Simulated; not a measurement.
**From Hf to Ti**

System: Hf (Im-3m, 1 atom in the cell).
Method of the first run: DFT PBEsol, scalar-relativistic, plane waves, PAW, no spin polarisation.
System of the second run: Ti (1 atom in the cell).

On the first run: The structure was made by swapping elements on the sites of another compound; it need not be a known phase. On the second run: The structure derives from an entry of the Crystallography Open Database. Text and figures count atoms from 1; the logs count them from 0 in places.

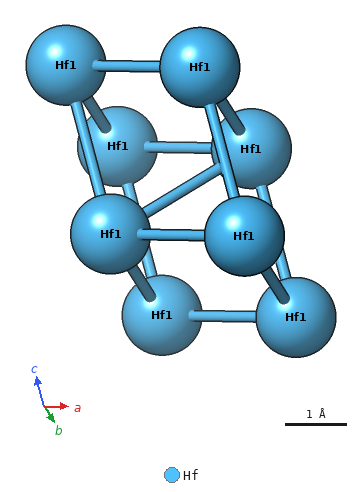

Fig. 1: The input geometry (ball-and-stick view of the cell of the calculation, seen at an oblique angle; atoms are numbered from 1 in the order of the input). An atom can appear more than once, as a periodic image. Near neighbours in the periodic cell (some may lie outside the picture): Hf has 8 Hf at 2.96 Å.

### The input, the first run
```yaml
crystal:
  lattice:
    - [-1.7084137365, 1.7084137365, 1.7084137365]
    - [1.7084137365, -1.7084137365, 1.7084137365]
    - [1.7084137365, 1.7084137365, -1.7084137365]
  atoms:
    - { symbol: Hf, position: [0.0, 0.0, 0.0] }
basis:
  ecutwfc: 420
kpoints:
  mp_grid: { grid: [8, 8, 8] }
hamiltonian:
  xc: pbesol
scf:
  occupations: { method: gaussian, width: 0.1 }
output:
  forces: true
  stress: true
  eigenvalues: true
relax:
  adjacent_minimum: "off"
  f_tol: 0.05
  max_steps: 60
  cell: { stress_tol: 0.5 }
```

Command:
```bash
dft run input.yaml --threads 1 --pin off --max-ram 2560MiB --backend cpu --events-out ev --progress --plain --runs-dir out
```

Hardware: 1 thread of Intel Xeon @ 2.70GHz, 189 GiB of memory available, shared host.

### Output, shortened to warnings, some set-up lines, iterations and results (the first run)
```
Basis set: ecut = 420 eV, 381 PW (Γ), exchange–correlation on 40×40×40 points (8 copies of the dense FFT grid, shifted against one another)
Symmetry: 48 space group operations
k-points: 29 of 512
Initial density: superposition of atomic densities (neutral atoms: chi_scale 0, normalization atom), corrected by the library's trained network
[...]
SCF iter   1: F=—  HF=-15597.837955 eV  |F-HF|=—  |Δ(HF+E_count)|=         —  Δρ=3.77e-3  dr2=1.65e-3  ethr=1.77e-3  ⟨swp⟩=5.3  Hψ=2176  notcnv=0
SCF iter   2: F=—  HF=-15597.837762 eV  |F-HF|=—  |Δ(HF+E_count)|=   1.93e-4  Δρ=1.91e-3  dr2=4.09e-4  ethr=6.33e-6  ⟨swp⟩=2.2  Hψ=1007  notcnv=0
SCF iter   3: F=—  HF=-15597.837744 eV  |F-HF|=—  |Δ(HF+E_count)|=   1.78e-5  Δρ=9.90e-4  dr2=1.25e-4  ethr=1.57e-6  ⟨swp⟩=2.0  Hψ=701  notcnv=0
SCF iter   4: F=—  HF=-15597.837680 eV  |F-HF|=—  |Δ(HF+E_count)|=   6.35e-5  Δρ=2.15e-4  dr2=5.00e-6  ethr=4.82e-7  ⟨swp⟩=2.0  Hψ=866  notcnv=0
SCF iter   5: F=—  HF=-15597.837694 eV  |F-HF|=—  |Δ(HF+E_count)|=   1.33e-5  Δρ=5.28e-5  dr2=4.28e-7  ethr=1.92e-8  ⟨swp⟩=2.1  Hψ=840  notcnv=0
[... 29 lines ...]
SCF iter   3: F=—  HF=-15597.870200 eV  |F-HF|=—  |Δ(HF+E_count)|=   1.11e-7  Δρ=3.13e-5  dr2=9.47e-8  ethr=6.74e-10  ⟨swp⟩=2.0  Hψ=832  notcnv=0
SCF iter   4: F=—  HF=-15597.870200 eV  |F-HF|=—  |Δ(HF+E_count)|=   2.61e-8  Δρ=3.34e-6  dr2=1.69e-9  ethr=3.64e-10  ⟨swp⟩=2.3  Hψ=823  notcnv=0
SCF iter   5: F=-15597.870200 eV  HF=-15597.870200 eV  |F-HF|=2.26e-10  |Δ(HF+E_count)|=  6.22e-10  Δρ=7.29e-7  dr2=3.42e-11  ethr=3.85e-12  ⟨swp⟩=5.0  Hψ=1947  notcnv=0
SCF 5 converged in 5 iterations: F = -15597.870200 eV  dr2 = 3.42e-11
relax step   5: F+E_penalty+E_count = -15597.87020040 eV  Δ(F+E_penalty+E_count) = -3.100e-4 eV  max|allowed force component| = 0.000e0 eV/Å  Δτ_max = 0.0000 Å  P = -0.054 …
basis re-selected at this cell: Δ(F+E_penalty+E_count) = -3.100e-4 eV, ΔP = -0.004 GPa vs the last step (what re-selecting the basis moved, of the pressure what is left beyond the Pulay correction that the steps carried, after the strain that the cell walked since its last selection, with what the …
SCF converged after 5 iterations
Free energy (F): -15597.870200 eV
Harris-Foulkes:  -15597.870200 eV  (|F-HF|=2.26e-10)
Internal energy: -15597.860479 eV  (E = F + TS)
E sigma→0 (E₀):  -15597.865340 eV
Entropy (-TS):   -0.009722 eV (-9.722 meV/atom)
Fermi energy:    20.442994 eV
--- Per-component energies (eV) ---
  E_band       = 63.802747
  E_kinetic    = 426.522835
  E_local      = -4944.548431  (includes V_loc(G=0)·N_el)
  E_nonlocal   = -1238.625808
  E_hartree    = 2334.433306
  E_xc         = -298.292264
  E_vxc        = -266.696566  (∫ρ·V_xc dr)
  E_paw        = -6807.611462  (= ΣΔE_a)
  E_vpaw       = 1418.284381  (= ΣTr[D̂ρ^β])
  E_aug_tail   = -0.000001  (compensation charges beyond the density's cutoff)
  E_ewald      = -5070.989746
  E_core_change = 1.251092  (= ΣΔE_core)
  E_smearing   = -0.009722  (= −TS)
  E_closure    = 0.000000  (closes the sum)
  Σ components = -15597.870200   (vs F -15597.870200, Δ=0.00e0)
--- Forces (eV/Å), atoms counted from 1 ---
  atom   1  Hf     0.00000000     0.00000000     0.00000000
  max |Σ_I F_I| component: 1.26e-29 eV/Å
--- Stress (GPa, compression-positive) ---
       -0.053850       0.000000      -0.000000
        0.000000      -0.053850      -0.000000
       -0.000000       0.000000      -0.053850
  P = ⅓ Tr σ = -0.0539 GPa (-0.539 kbar)
--- Relaxed structure (4 steps of the walk, 3 accepted, 1 SCFs on fresh bases) ---
  F+E_penalty+E_count = -15597.87020040 eV   max|allowed force component| = 0.000e0 eV/Å   (the final SCF, on the basis selected at the relaxed cell)
  cell:  # Å, volume = 21.3072 Å³
    - [-1.7464481147763515, 1.7464481147763515, 1.7464481147763515]
    - [1.7464481147763515, -1.7464481147763515, 1.7464481147763515]
    - [1.7464481147763515, 1.7464481147763515, -1.7464481147763515]
  atoms:
    - { symbol: Hf, position: [0.0, 0.0, 0.0] }
```

For the second run the input was changed thus:
```diff
-    - [-1.7084137365, 1.7084137365, 1.7084137365]
-    - [1.7084137365, -1.7084137365, 1.7084137365]
-    - [1.7084137365, 1.7084137365, -1.7084137365]
+    - [-1.641, 1.641, 1.641]
+    - [1.641, -1.641, 1.641]
+    - [1.641, 1.641, -1.641]
-    - { symbol: Hf, position: [0.0, 0.0, 0.0] }
+    - { symbol: Ti, position: [0.0, 0.0, 0.0] }
-  mp_grid: { grid: [8, 8, 8] }
+  mp_grid: { grid: [18, 18, 18] }
+  write_density: true
+  write_potential: true
+  elf: true
+  volumetric_format: npy
-  f_tol: 0.05
-  max_steps: 60
-  cell: { stress_tol: 0.5 }
+  f_tol: 0.005
+  max_steps: 80
+  cell: { stress_tol: 0.05 }
```

Predict how the results change.

The total energies belong to different systems, so their difference says nothing on which is more stable or more accurate. The volume per atom goes from 21.31 to 16.54 Å³. The SCF takes 26 iterations over all geometry steps against 29. The irreducible k-points go from 29 to 195. On the same kind of shared host the second run took about 2 times as long.

### Output, shortened to warnings, some set-up lines, iterations and results (the second run)
```
Basis set: ecut = 420 eV, 369 PW (Γ), exchange–correlation on 40×40×40 points (8 copies of the dense FFT grid, shifted against one another)
Symmetry: 48 space group operations
k-points: 195 of 5832
Initial density: superposition of atomic densities (neutral atoms: chi_scale 0, normalization atom), corrected by the library's trained network
[...]
SCF iter   1: F=—  HF=-2473.773917 eV  |F-HF|=—  |Δ(HF+E_count)|=         —  Δρ=4.92e-3  dr2=2.50e-3  ethr=1.77e-3  ⟨swp⟩=4.4  Hψ=10350  notcnv=0
SCF iter   2: F=—  HF=-2473.772948 eV  |F-HF|=—  |Δ(HF+E_count)|=   9.68e-4  Δρ=1.45e-3  dr2=3.52e-4  ethr=2.08e-5  ⟨swp⟩=3.0  Hψ=5248  notcnv=0  defer=20
SCF iter   3: F=—  HF=-2473.772884 eV  |F-HF|=—  |Δ(HF+E_count)|=   6.41e-5  Δρ=7.91e-4  dr2=4.84e-5  ethr=2.93e-6  ⟨swp⟩=2.2  Hψ=2561  notcnv=0  defer=20
SCF iter   4: F=—  HF=-2473.772885 eV  |F-HF|=—  |Δ(HF+E_count)|=   1.27e-6  Δρ=1.42e-4  dr2=1.61e-6  ethr=4.03e-7  ⟨swp⟩=1.0  Hψ=1930  notcnv=0  defer=20
SCF iter   5: F=-2473.772886 eV  HF=-2473.772886 eV  |F-HF|=4.87e-10  |Δ(HF+E_count)|=   1.67e-7  Δρ=1.08e-5  dr2=8.32e-9  ethr=1.34e-8  ⟨swp⟩=1.0  Hψ=1930  notcnv=0  defer=20
[... 26 lines ...]
SCF iter   3: F=—  HF=-2473.797956 eV  |F-HF|=—  |Δ(HF+E_count)|=   7.52e-9  Δρ=7.26e-6  dr2=3.94e-9  ethr=1.07e-10  ⟨swp⟩=1.8  Hψ=2283  notcnv=0
SCF iter   4: F=—  HF=-2473.797956 eV  |F-HF|=—  |Δ(HF+E_count)|=  3.86e-10  Δρ=1.28e-6  dr2=7.92e-11  ethr=3.28e-11  ⟨swp⟩=2.2  Hψ=2895  notcnv=0
SCF iter   5: F=-2473.797956 eV  HF=-2473.797956 eV  |F-HF|=0.00e0  |Δ(HF+E_count)|=  4.14e-11  Δρ=6.34e-8  dr2=7.14e-13  ethr=1.00e-12  ⟨swp⟩=4.6  Hψ=6518  notcnv=0
SCF 5 converged in 5 iterations: F = -2473.797956 eV  dr2 = 7.14e-13
relax step   5: F+E_penalty+E_count = -2473.79795564 eV  Δ(F+E_penalty+E_count) = +7.834e-5 eV  max|allowed force component| = 0.000e0 eV/Å  Δτ_max = 0.0000 Å  P = -0.009 GPa …
basis re-selected at this cell: Δ(F+E_penalty+E_count) = +7.834e-5 eV, ΔP = +0.008 GPa vs the last step (what re-selecting the basis moved, of the pressure what is left beyond the Pulay correction that the steps carried, after the strain that the cell walked since its last selection, with what the …
SCF converged after 5 iterations
Free energy (F): -2473.797956 eV
Harris-Foulkes:  -2473.797956 eV  (|F-HF|=0.00e0)
Internal energy: -2473.786986 eV  (E = F + TS)
E sigma→0 (E₀):  -2473.792471 eV
Entropy (-TS):   -0.010970 eV (-10.970 meV/atom)
Fermi energy:    13.766523 eV
--- Per-component energies (eV) ---
  E_band       = -147.013474
  E_kinetic    = 273.648717
  E_local      = -786.971814  (includes V_loc(G=0)·N_el)
  E_nonlocal   = 9.802644
  E_hartree    = 324.730711
  E_xc         = -96.980848
  E_vxc        = -121.883640  (∫ρ·V_xc dr)
  E_paw        = -1022.831436  (= ΣΔE_a)
  E_vpaw       = -171.070949  (= ΣTr[D̂ρ^β])
  E_aug_tail   = 0.000120  (compensation charges beyond the density's cutoff)
  E_ewald      = -1175.324462
  E_core_change = 0.139384  (= ΣΔE_core)
  E_smearing   = -0.010970  (= −TS)
  E_closure    = 0.000000  (closes the sum)
  Σ components = -2473.797956   (vs F -2473.797956, Δ=0.00e0)
--- Forces (eV/Å), atoms counted from 1 ---
  atom   1  Ti    -0.00000000    -0.00000000     0.00000000
  max |Σ_I F_I| component: 7.91e-32 eV/Å
--- Stress (GPa, compression-positive) ---
       -0.008786      -0.000000       0.000000
        0.000000      -0.008786      -0.000000
        0.000000       0.000000      -0.008786
  P = ⅓ Tr σ = -0.0088 GPa (-0.088 kbar)
--- Relaxed structure (4 steps of the walk, 4 accepted, 1 SCFs on fresh bases) ---
  F+E_penalty+E_count = -2473.79795564 eV   max|allowed force component| = 0.000e0 eV/Å   (the final SCF, on the basis selected at the relaxed cell)
  cell:  # Å, volume = 16.5417 Å³
    - [-1.6051160629388024, 1.6051160629388024, 1.6051160629388024]
    - [1.6051160629388024, -1.6051160629388024, 1.6051160629388024]
    - [1.6051160629388024, 1.6051160629388024, -1.6051160629388024]
  atoms:
    - { symbol: Ti, position: [0.0, 0.0, 0.0] }
```

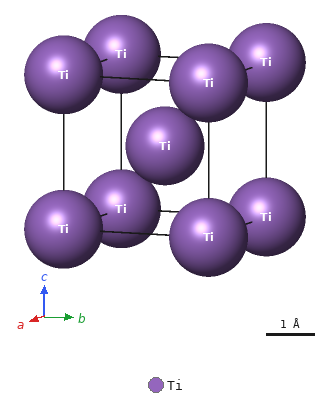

Fig. 2: The input structure of the second run (spheres-only view of the cell 2 times as large as that of the calculation, set on its symmetry axes, seen slightly off an axis). An atom can appear more than once, as a periodic image.

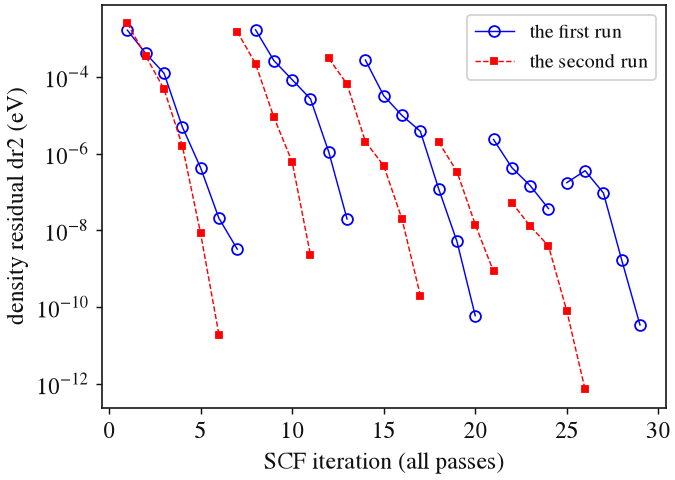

Fig. 3: Convergence of the two runs: density residual dr2 against the SCF iteration. A break in a curve parts two SCF passes. The first run takes 29 iterations in all, and the second run takes 26.

### The two runs side by side

| quantity | the first run | the second run |
| --- | --- | --- |
| outcome | converged | converged |
| free energy per atom (eV) | −15597.8702 | −2473.7980 |
| energy per atom, smearing taken to zero (eV) | −15597.8653 | −2473.7925 |
| gap on the mesh (eV) | 0.00 | 0.00 |
| pressure (GPa) | −0.05 | −0.01 |
| volume per atom (Å³) | 21.31 | 16.54 |
| largest force (eV/Å) | 0.000 | 0.000 |
| SCF iterations | 29 | 26 |
| irreducible k-points | 29 | 195 |
| wall time (shared host) | 6.4 s | 13 s |

For the first run: Spin–orbit coupling is left out, which matters for Hf.
